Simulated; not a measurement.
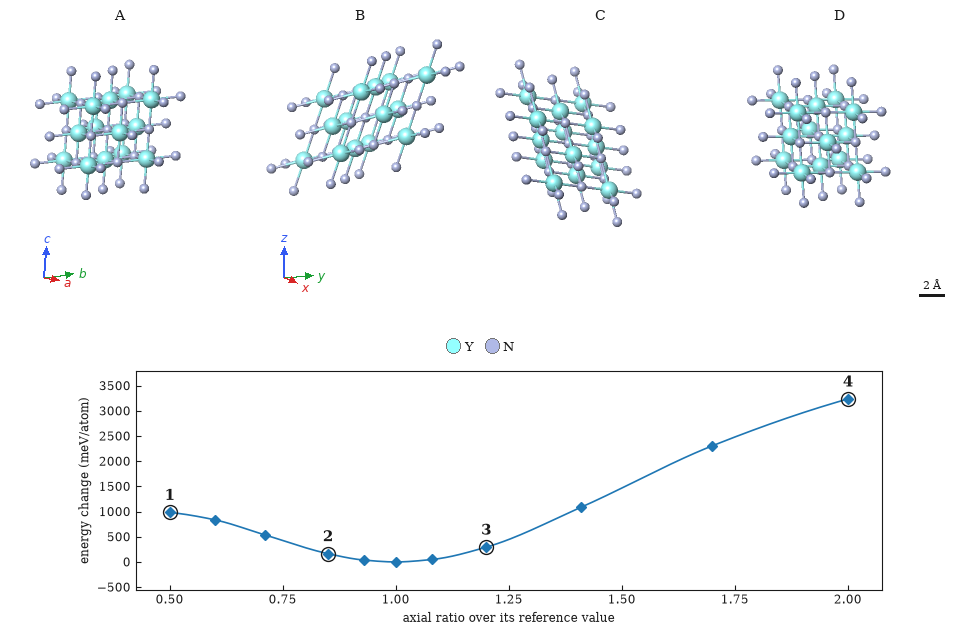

Energy scan for crystalline YN (Fm-3m), in which the ratio of the cell's length along [111] to its lengths across, counted as 1 for the reference, is changed at fixed volume (a trigonal path), with the atoms kept at their fractional coordinates. x, y and z are the Cartesian axes of the input. The frames are shuffled; the numbered points of the plot belong to them. The picture is a ball-and-stick view of the conventional cell (4 times the calculation's cell), seen slightly off an axis. Lengths and directions refer to the drawn axes.

Method: DFT PBE, scalar-relativistic, plane waves, PAW. Settings: plane-wave cutoff 420 eV; k-point mesh 14 × 14 × 14; occupations gaussian; smearing width 0.03 eV; no spin polarisation. Energies (free energies at the smearing named) are counted from the relaxed crystal.

Question: Match the frames to the points.

Answer: Point 1 is frame C (the relative ratio 0.50, 984 meV/atom); 2 is frame D (the relative ratio 0.85, 165 meV/atom); 3 is frame A (the relative ratio 1.20, 293 meV/atom); 4 is frame B (the relative ratio 2.00, 3236 meV/atom). The lowest computed point lies at the relative ratio 1.00 (0 meV/atom). The end points stand at 984 meV/atom (0.50) and 3236 meV/atom (2.00). The distortion takes the space group from Fm-3m to R-3m, except for Pm-3m at 0.50. At the relative ratio 2.00 the cell of the drawing goes a 4.906 → 5.507 Å, b 4.906 → 5.507 Å, c 4.906 → 5.507 Å, α 90.0° → 60.0°, β 90.0° → 60.0°, γ 90.0° → 60.0°. The band gap on the mesh, 0.21 eV in the reference, closes at 0.50, 0.60, 0.71, 0.85, 0.93, 1.20, 1.41, 1.70, 2.00.

Time and hardware: 10 of the runs behind this (PBE single point; inputs of 2 atoms) took 2.2 to 7 s of wall time each (median 5.7 s), on one thread (processor not recorded). The program was a development build.
